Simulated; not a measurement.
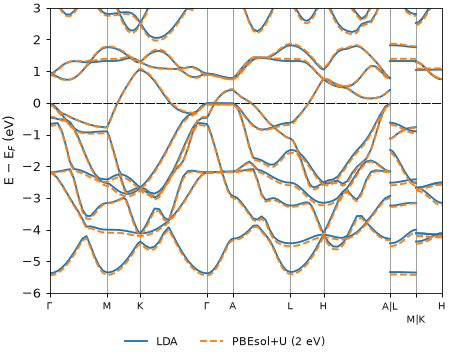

Band structures of CdI2-type NbTe₂, space group P-3m1 (No. 164), 3 atoms in the cell (a = 3.720 Å, c = 7.148 Å (hexagonal axes)), by two methods on the same cell. Each is counted from its own Fermi level.

### How do the methods compare?

Both give a metal. Levels within 1 eV of the Fermi level in either run differ by 0.03 eV on average and by 0.07 eV at most (at Γ).

Settings. LDA: built-in PAW, no spin polarisation, no spin-orbit coupling, 8×8×4 k mesh, 420 eV cutoff, Fermi-Dirac smearing of 0.05 eV. PBEsol+U (2 eV): Nb d U = 2 eV, built-in PAW, no spin polarisation, no spin-orbit coupling, 8×8×4 k mesh, 420 eV cutoff, Fermi-Dirac smearing of 0.05 eV.

The cell is at −5 GPa in LDA and −3 GPa in PBEsol+U (2 eV). Spin-orbit coupling is left out, which matters for Te and Nb. The PAW data sets were made with another functional. Most measured crystals of this composition in the Crystallography Open Database have another space group (No. 12).

Wall-clock times with 3 atoms in the input: LDA band structure, 6.7 s on 2 threads of AMD EPYC 7R13 (Zen 3); PBEsol+U band structure, 15 s on 2 threads of Intel Xeon at 2.5 GHz (Skylake/Cascade Lake). The times give a sense of scale, and aren't a controlled comparison. The hosts were shared, and the program was a development build.
